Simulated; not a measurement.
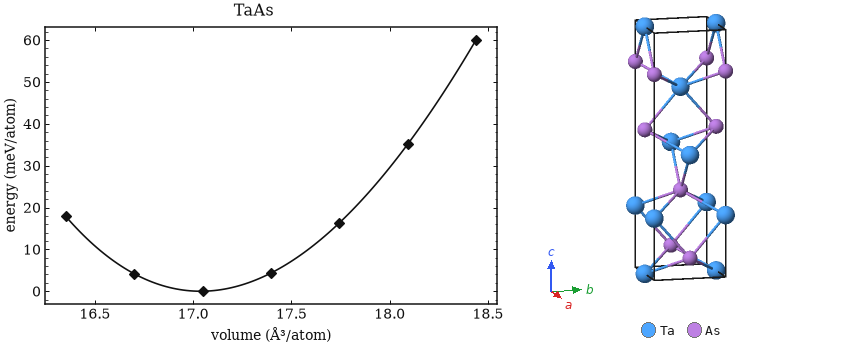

The picture above shows the energy against volume for TaAs, space group I4_1md (No. 109). The conventional cell is drawn beside the plot.

Structure:
```xyz
4
Lattice="-1.7218 1.7218 5.8679 1.7218 -1.7218 5.8679 1.7218 1.7218 -5.8679" Properties=species:S:1:pos:R:3 pbc="T T T"
Ta    0.0000    0.0000    5.8676
Ta    1.7218    0.0000    2.9336
As    0.0000    0.0000    0.9698
As    0.0000    1.7218    3.9037
```

Method: plane-wave DFT, no spin polarisation; energies at scaled volumes of the given cell, shape and fractions fixed, counted from the fit's minimum, third-order Birch-Murnaghan fit. Level: PBEsol.

k mesh 11×11×11; occupations Fermi–Dirac; smearing width 0.05 eV; potentials built-in PAW; wave cutoff 420 eV; density cutoff 1680 eV.

This calculation gives: equilibrium volume 17.04 Å³/atom and bulk modulus 192 GPa.

Now the level changes from PBEsol to r2SCAN. The second calculation uses wave cutoff 500.0 eV. Predict the effect.

The equilibrium volume rises from 17.04 to 17.35 Å³/atom (+1.8 %) and the bulk modulus hardly changes (192 and 189 GPa).

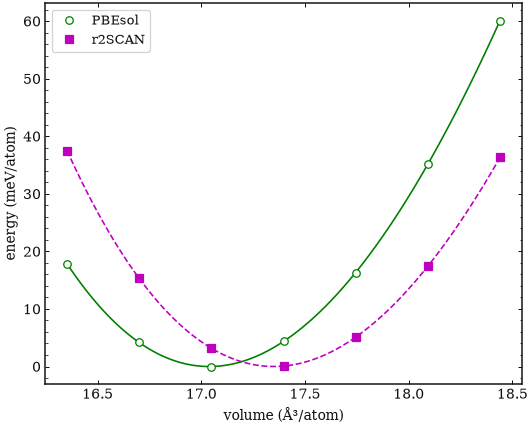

The two results together.

For both, limits of the calculation: the atomic fractions, and in a volume scan the shape, are frozen while scaling, which makes layered, chain and framework solids too stiff.

V0 and the bulk modulus come from third-order Birch–Murnaghan fits.

Wall-clock times with 4 atoms in the input: PBEsol single point (7 runs), 26 to 42 s each; r2SCAN single point (7 runs), 52 s to 1.7 min each; PBEsol equation of state, 3.9 min; r2SCAN equation of state, 8.5 min. They ran on 2 threads of Intel Xeon at 2.5 GHz (Skylake/Cascade Lake). The times give a sense of scale, and aren't a controlled comparison. The hosts were shared, and the program was a development build.
